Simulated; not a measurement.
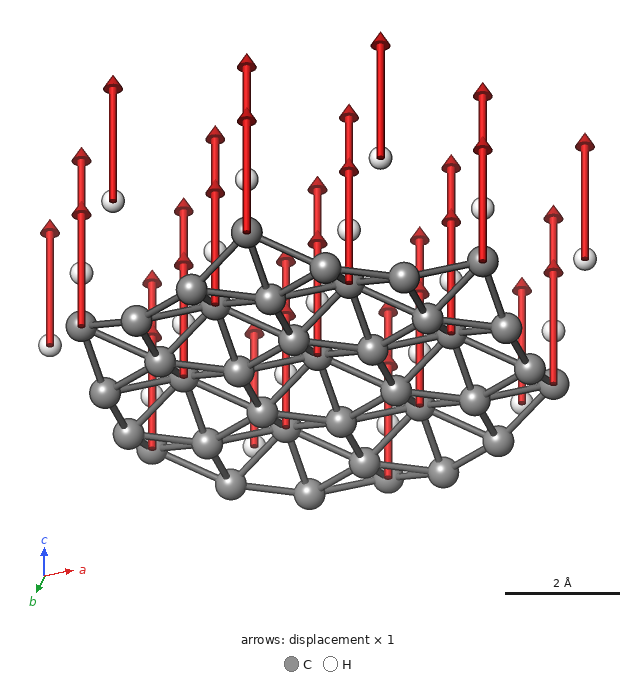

This is a constrained relaxation of a slab of composition HC$_{9}$ (cut from the P6_3/mmc phase). The starting structure is drawn; red arrows show the displacements, at their true length.

The picture is a ball-and-stick view of the atoms within 5.0 Å of the atom that moves most (axes of the 3 × 3 repeat of the cell, outlined in the plane, without the vacuum), seen from a free direction.

Case: CH put at a hollow C-C site. The slab is the (0 0 1) face of C with CH on it. 4 atoms are held fixed.

Theory: DFT PBE+D3(BJ), scalar-relativistic, plane waves, PAW. Settings: plane-wave cutoff 420 eV; k-point mesh 12 × 12 × 1; occupations gaussian; smearing width 0.1 eV; no spin polarisation; dipole correction; atoms relaxed in a fixed cell; force threshold 0.03 eV/Å; at most 70 steps.

**Describe the change and its energy.**

The largest moves, 2.63 Å, are those of C and H atoms. By element the largest moves are H 2.63 Å, C 2.61 Å. The cell doesn't change. Some distances before and after: C–C 1.522 → 3.443 Å, C–H 1.100 → 1.123 Å. Near contacts open, among them: C–C (1.52 → 3.44 Å). After 17 accepted moves (18 points after the start) the energy has fallen by 10.022 eV per cell of the calculation. The largest force component goes from 11 to 0.0052 eV/Å. 1 step only repeated the SCF at the same geometry.

Limits of the set-up: the periodic images lie only 2.5 Å apart, so the values are limited by the cell's size.

Time and hardware: the PBE+D3(BJ) relaxation behind this (10 atoms in its input) took 80 s of wall time on 2 threads of AMD EPYC 7R43 (Zen 3), with a peak memory of 0.49 GiB. Launch command: `dft run input.yaml --threads 2 --pin off --max-ram 5120MiB --backend cpu --events-out ev --progress --plain --runs-dir out`. The host was shared, and the program was a development build.
